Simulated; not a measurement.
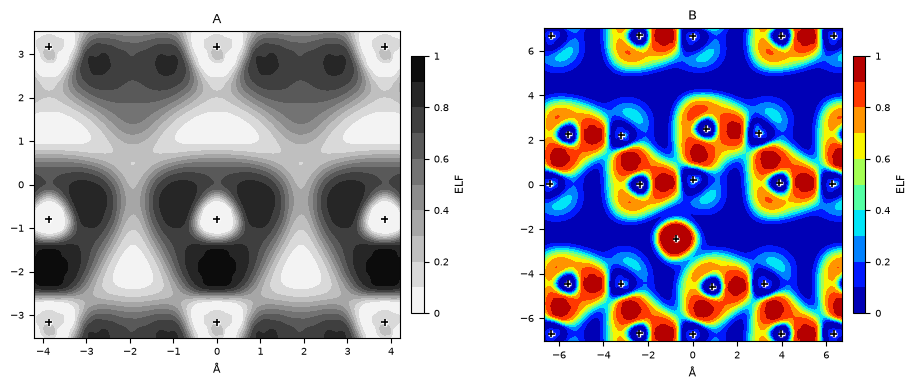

The ELF of 2 systems, each on a plane through atoms (crosses mark nuclei in the plane).

All numbers below come from DFT PBEsol, scalar-relativistic, plane waves, PAW.

System 1: Al$_{16}$P$_{16}$H (cell charge −1, with a compensating background) (cell with a defect), the (110) plane of the calculation cell. 

```
Al P H
1.0
     3.86169   -6.68864    0.00000
    -7.72337    0.00000    0.00000
     0.00000    0.00000  -12.67926
Al P H
16 16 1
Direct
  0.16633 0.33436 0.49842
  0.13561 0.28305 0.99323
  0.66394 0.33583 0.50172
  0.66094 0.33885 0.00160
  0.16723 0.83255 0.49671
  0.17992 0.81987 0.00383
  0.66544 0.83346 0.49841
  0.71683 0.86419 0.99321
  0.33234 0.16476 0.24971
  0.32854 0.16725 0.75127
  0.83046 0.16935 0.25493
  0.83169 0.16813 0.74829
  0.33651 0.66329 0.23625
  0.32911 0.67064 0.74890
  0.83500 0.66743 0.24972
  0.83252 0.67127 0.75126
  0.16790 0.33505 0.31140
  0.16430 0.33820 0.80818
  0.66361 0.33615 0.31621
  0.66422 0.33560 0.81247
  0.17048 0.82930 0.30947
  0.16436 0.83542 0.81503
  0.66474 0.83191 0.31140
  0.66156 0.83550 0.80817
  0.33240 0.15573 0.06419
  0.32986 0.16475 0.56281
  0.82145 0.17832 0.07135
  0.83164 0.16815 0.56038
  0.35175 0.64805 0.05055
  0.33262 0.66718 0.56127
  0.84407 0.66737 0.06421
  0.83503 0.66992 0.56280
  0.98169 0.01810 0.94308
```

System 2: AlP, the (100) plane of the conventional cell. Space group P6₃mc; a structure from a database of computed crystals, not necessarily the ambient phase.

```
Al P
1.0
     3.86169    0.00000    0.00000
    -1.93084    3.34432    0.00000
     0.00000    0.00000    6.33963
Al P
2 2
Direct
  0.33333 0.66667 0.00009
  0.66667 0.33333 0.50009
  0.33333 0.66667 0.37491
  0.66667 0.33333 0.87491
```

Question: Which map belongs to which system?

Answer: Panel A is system 2, AlP: the plane holds Al and P. Al–P (2.38 Å): the ELF peaks at about 0.95 between the atoms, as expected for a shared electron pair. Panel B is system 1, Al$_{16}$P$_{16}$H: the plane holds Al, P and H. Al–P (2.32 Å): the ELF peaks at about 0.95 between the atoms: a covalent bond.

Wall time of the runs: PBEsol cell relaxation (4 atoms), 9.2 s on 4 threads of Intel Xeon Platinum 8259CL (Skylake/Cascade Lake); PBEsol relaxation (33 atoms), 2.5 min on 4 threads of Arm Neoverse V1. Launch command of the longer: `dft run input.yaml --threads 4 --pin off --max-ram 8192MiB --backend cpu --events-out ev --progress --plain --runs-dir out`. The times give a sense of scale, and aren't a controlled comparison. The hosts were shared, and the program was a development build.
